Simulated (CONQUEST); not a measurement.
## Electronic-structure run of MgSc

System: MgSc (2 atoms in the cell).
Method: Kohn-Sham DFT of a periodic cell, PW91, PseudoDojo NC PBE, spin-polarised (CONQUEST 1.3).

The structure derives from a Materials Project entry. It belongs to a series of runs on one base structure; here: atoms moved at random by about 0.05 A.

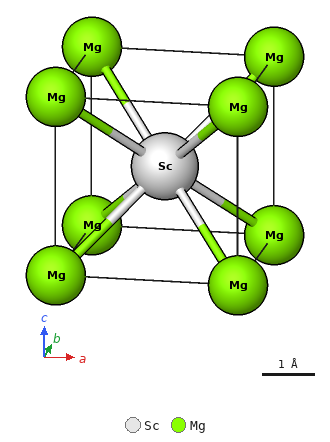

Figure 1. The input geometry (ball-and-stick view of the cell of the calculation, seen slightly off an axis). Near neighbours in the crystal (not all of them lie inside the picture): Sc has 8 Mg at 3.07 to 3.16 Å; Mg has 8 Sc at 3.07 to 3.16 Å.

Input
```
IO.Title MgSc
IO.Coordinates coords.dat
IO.FractionalAtomicCoords T
IO.Iprint 2
IO.Iprint_init 1
General.NumberOfSpecies 2
General.PseudopotentialType hamann
General.FunctionalType -109134
General.DifferentFunctional T
AtomMove.TypeOfRun static
AtomMove.FullStress T
Grid.GridCutoff 100
DM.SolutionMethod diagon
Diag.MPMesh F
Diag.kT 0.00099223
minE.SCTolerance 1e-6
SC.MaxIters 100
Spin.SpinPolarised T
Spin.FixSpin F
SC.LinearMixingFactor 0.3
SC.MaxPulay 8
minE.SelfConsistent F
General.LoadRho T
Diag.KspaceLines T
Diag.NumKptLines 6
Diag.NumKpts 10
IO.writeDOS T
%block ChemicalSpeciesLabel
1 44.960 Sc
2 24.310 Mg
%endblock
%block Sc
Atom.SpinNeUp 5.7500
Atom.SpinNeDn 5.2500
%endblock
%block Mg
Atom.SpinNeUp 5.0000
Atom.SpinNeDn 5.0000
%endblock
%block Diag.KpointLines
0.000000 0.000000 0.000000
0.000000 0.500000 0.000000
0.000000 0.500000 0.000000
0.500000 0.500000 0.000000
0.500000 0.500000 0.000000
0.000000 0.000000 0.000000
0.000000 0.000000 0.000000
0.500000 0.500000 0.500000
0.500000 0.500000 0.500000
0.000000 0.500000 0.000000
0.500000 0.500000 0.000000
0.500000 0.500000 0.500000
%endblock
```

Machine: 1 thread of Intel Xeon (Granite Rapids), 16 GiB of memory available, shared host.

Launch command:
```bash
Conquest (self-consistent run, then this one in the same folder)
```

Log
```
Simulation cell dimensions:     6.7963 a0 x     6.7963 a0 x     6.7963 a0

      Atomic coordinates (a0)
         Atom         X         Y         Z  Species
            1    3.4140    3.3958    3.3812        1
            2    0.0386    6.7055    0.0178        2
    Using
        This calculation includes non-local pseudopotentials,
         with a maximum core radius of      9.03060065

    Job title: MgSc
    Job to be run: static calculation

    Ground state search:
      Support functions represented with PAO basis
      1:1 PAO to SF mapping
      Spin-polarised electrons; population difference free
      Solving for the K matrix using diagonalisation
      Using Fermi-Dirac smearing

    Integration grid size:     32 x   32 x   32

    Integration grid spacing:  0.212 a0 x 0.212 a0 x 0.212 a0

    Number of species:  2
    --------------------------------------------------------
    |   #  mass (au)  Charge (e)  SF Rad (a0)  NSF  Label  |
    --------------------------------------------------------
    |   1     44.960      11.000        8.495   13  Sc     |
    |   2     24.310      10.000        9.345    8  Mg     |
    --------------------------------------------------------

    LibXC version:  6. 2. 2
    Using the GGA functional Perdew & Wang 91
    Using the GGA functional Perdew & Wang 91

           radial cut-off to be used is taken to be max PAO cut-off radius for this species:    8.119664

           greatest ang. mom. for making density from PAOs:  2

           radial cut-off to be used is taken to be max PAO cut-off radius for this species:    9.030601

           greatest ang. mom. for making density from PAOs:  1
    Minimum blocs/proc is      512. Maximum blocs/proc is      512
    set_atom_dens: In set_atomic_density, electrons (spin=1):      10.750000000000
    set_atom_dens: In set_atomic_density, electrons (spin=2):      10.250000000000
 matrix_size & matrix_size_padH =           21          21

    Screened ion int: energy:     -81.530109486812 Ha

          Harris-Foulkes Energy            :      -107.834440366690558 Ha
          GroundState Energy (E-(1/2)TS)   :      -107.834620627834980 Ha
          Free Energy (E-TS)               :      -107.834800888979387 Ha
          DFT Total Energy                 :      -107.717638234320901 Ha
          Total number of electrons        :        21.000025290405191
          Number of electrons spin up      :        10.499969005393471
          Number of electrons spin down    :        10.500056285011718
          Spin polarisation (NeUP - NeDN)  :        -0.000087279618247
      | Number of electrons (u/d)=        10.499969       10.500056
      |* band energy as 2Tr[K.H] =       -29.401464802325755 Ha
      |  screened ion-ion energy =       -81.530109486811867 Ha
      |  Ha correction           =         0.633206569939257 Ha
      |  XC correction           =         2.463927352507805 Ha
      | GS Energy as E-(1/2)TS   =      -107.834620627834980 Ha
      | Free Energy as E-TS      =      -107.834800888979387 Ha
      |* Harris-Foulkes energy   =      -107.834440366690558 Ha
      |* DFT total energy        =      -107.717638234320901 Ha
      |  estimated accuracy      =        -0.116802132369656 Ha
    get_E_and_F: Change in energy during last step of electronic optimisation:  0.00000E+00

    BIBLIOGRAPHY: Please consider citing the following references in the conquest.bib file

    CONQUEST:         Bowler2002pt, Miyazaki2004, Nakata2020
    Basis:            Bowler2019
    DM:               Bowler:2006xr
    Pseudopotentials: Hamann2013, Bowler2019
    XC references from LibXC:
      J. P. Perdew. In P. Ziesche and H. Eschrig, editors, Proceedings of the 75. WE-Heraeus-Seminar and 21st Annual Internati
      J. P. Perdew, J. A. Chevary, S. H. Vosko, K. A. Jackson, M. R. Pederson, D. J. Singh, and C. Fiolhais.,  Phys. Rev. B 46
      J. P. Perdew. In P. Ziesche and H. Eschrig, editors, Proceedings of the 75. WE-Heraeus-Seminar and 21st Annual Internati
      J. P. Perdew, J. A. Chevary, S. H. Vosko, K. A. Jackson, M. R. Pederson, D. J. Singh, and C. Fiolhais.,  Phys. Rev. B 46

    Warnings written to file Conquest_warnings; please check
```

File coords.dat
```
    6.7963078642     0.0000000000     0.0000000000
    0.0000000000     6.7963078642     0.0000000000
    0.0000000000     0.0000000000     6.7963078642
2
  0.5023360000   0.4996530000   0.4975070000 1 T T T
  0.0056860000   0.9866410000   0.0026160000 2 T T T
```

Results in brief

| quantity | value |
| --- | --- |
| outcome | converged |
| space group (tolerance 0.01 Å) | Cm (8) |
| electrons treated | 21 |
| Fermi energy of the self-consistent step | −5.373 eV |
| gap on the band path | 0.00 eV |
| net moment of the cell | 0.00 μB |
| wall time | 3.6 s |
| peak memory | 0.23 GiB |

Remarks

Further notes kept with the run: read_and_write: Functional in input file differs to pseudopotential but proceeding: -109134 101. Points of doubt noted for this run: potential of other functional; small atomic basis.
